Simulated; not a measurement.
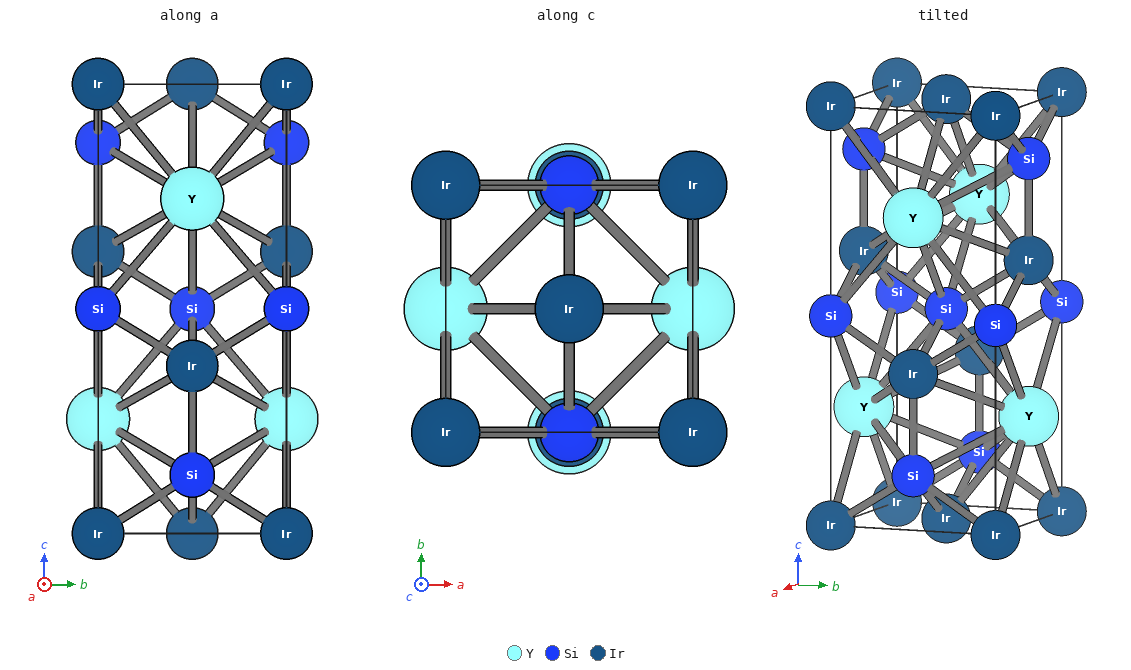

Structure drawing (ball-and-stick), viewed along the a axis, along the c axis and slightly off an axis. The conventional unit cell is outlined; an atom on or near a face, edge or corner is repeated at each equivalent position.

The box has a = 4.173 Å, b = 4.173 Å, c = 9.954 Å, α = 90.00°, β = 90.00°, γ = 90.00°.

Determine the stoichiometry.

Answer. YSi2Ir2. The cell holds 2 Y, 4 Si, 4 Ir, counting shared atoms by their share.

Give the space group.

Answer. P4/nmm (No. 129), with Y on 2c, Si on 2b, Si on 2c, Ir on 2a and Ir on 2c.

Origin of the cell: a structure based on an entry of the Crystallography Open Database. It was relaxed at fixed volume with the program, DFT PBEsol, scalar-relativistic, plane waves, PAW.

At this level of theory the run's own cell isn't at rest (stretched, at -10 GPa), so its distances can differ from those at equilibrium, the more so the softer the solid.

A run of the PBEsol fixed-volume relaxation behind this (10 atoms in its input) took 1.9 min on 2 threads of Arm Neoverse V1, with a peak memory of 0.82 GiB. The host was shared with other jobs. The program was a development build.
